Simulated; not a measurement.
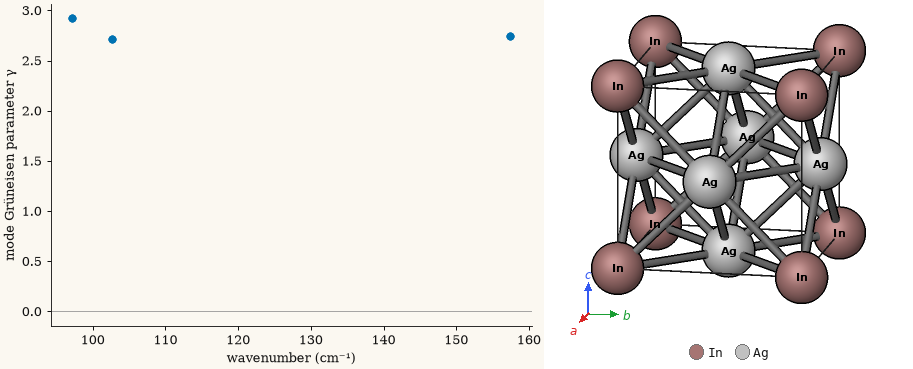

Figure. Mode Grüneisen parameters against frequency for InAg₃, space group Pm-3m (No. 221). The cell is drawn beside the plot.

They run from 2.71 to 2.92; none is negative, so every mode shown stiffens under compression.

Computed with an electronic-structure code: mode Grüneisen parameters, minus d ln(frequency) over d ln(volume), from cells at 0.98 and 1.02 times the rest volume with shape and atoms relaxed, modes matched by rank; plane waves with PAW datasets, Γ-centred k mesh. Level: PBEsol, no spin polarisation.

- wave cutoff: 420 eV
- k mesh: 10×10×10
- occupations: Fermi–Dirac
- smearing width: 0.15 eV
- phonon method: linear response
- q mesh: 1×1×1

Starting cell:
```xyz
4
Lattice="4.1401 0.0000 0.0000 0.0000 4.1401 0.0000 0.0000 0.0000 4.1401" Properties=species:S:1:pos:R:3 pbc="T T T"
In    0.0000    0.0000    0.0000
Ag    0.0000    2.0701    2.0701
Ag    2.0701    0.0000    2.0701
Ag    2.0701    2.0701    0.0000
```

Limits of the calculation: metal sensitive to the k mesh.

Run times: 6 timed runs behind this took 9.7 s to 5.2 min of wall time each (median 2.9 min), on one thread of Arm Neoverse N1 or Arm Neoverse V1. The hosts were shared with other jobs. The program was a development build.
